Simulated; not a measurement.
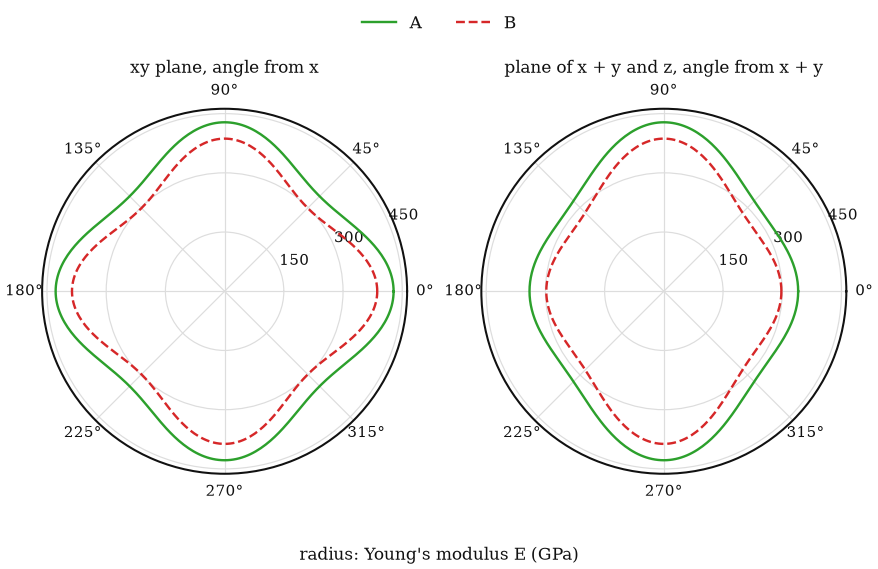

The figure compares two calculations of the directional Young's modulus. The first is for Mo, space group Im-3m (No. 229).

Starting cell:
```yaml
crystal:
  lattice:
    - [-1.57475, 1.57475, 1.57475]
    - [1.57475, -1.57475, 1.57475]
    - [1.57475, 1.57475, -1.57475]
  atoms:
    - { symbol: Mo, position: [0.00000, 0.00000, 0.00000] }
```

Calculation: elastic stress-strain coefficients at zero temperature from small strains of the given cell, Voigt order xx yy zz yz xz xy, Cartesian axes of the cell vectors; plane waves with PAW datasets, Γ-centred k mesh. Level: PBE, no spin polarisation.

- wave cutoff: 420 eV
- k mesh: 20×20×20
- occupations: Fermi–Dirac
- smearing width: 0.15 eV
- ions: relaxed
- strain amplitude: 0.005

In the second, the cell is compressed by 4.0 % in volume, to 15.00 Å³/atom.

Q: Which of A and B is the second calculation, and what did the change do?

A: A. The bulk modulus rises from 271.3 to 319.6 GPa (+18 %), the shear modulus rises from 121.5 to 136.8 GPa (+13 %), the least Young's modulus over all directions rises from 276.6 to 318.5 GPa (+15 %) and the largest rises from 386.7 to 428.1 GPa (+11 %). The shift of the bulk modulus amounts to a pressure derivative K′ = −d ln K/d ln V of 4.03.

For both, limits of the calculation: metal sensitive to the k mesh.

Cost: of two timed runs behind this (PBE elastic-constant), the shorter took 48 s of wall time and the longer 50 s, on one thread of Intel Xeon Platinum 8488C (Sapphire Rapids). Launch command: `dft run input.yaml --threads 1 --pin off --max-ram 3072MiB --backend cpu --events-out ev --progress --plain --runs-dir out`. The hosts were shared, and the program was a development build.
